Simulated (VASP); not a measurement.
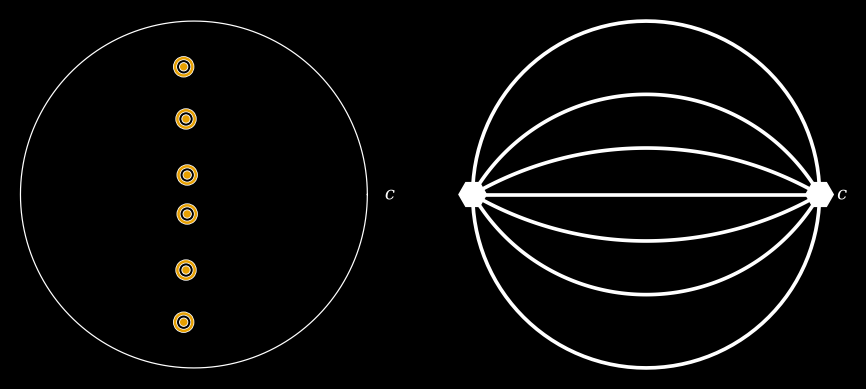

Stereographic projection: filled dots lie in the upper hemisphere, open rings in the lower; heavy lines are mirror planes (a heavy rim: a mirror in the plane of the page); lens, triangle, square and hexagon are 2-, 3-, 4- and 6-fold axes, a lens in an open square is −4, a triangle in an open hexagon −6; thin dashed diameters join the ends of axes that lie in the page; a small open circle marks inversion. The a axis points at the viewer. Left: one general form; right: the symmetry elements. Computed from the symmetry operations of a computed or model structure of composition AlP.

> Which point group is this?

6mm (C6v), order 12, hexagonal system: one sixfold axis, six mirror planes.

> Which physical properties does it allow?

It is not centrosymmetric; polar, so pyroelectricity and piezoelectricity are allowed; it is not chiral.

Time and hardware: the PBE single point behind this (4 atoms in its input) took 23 s (wall time) on one MPI rank of AMD EPYC 9R45 (Zen 5). The command was `mpirun -np 1 vasp_std > vasp.out`. The host was shared with other jobs, which can slow a run.
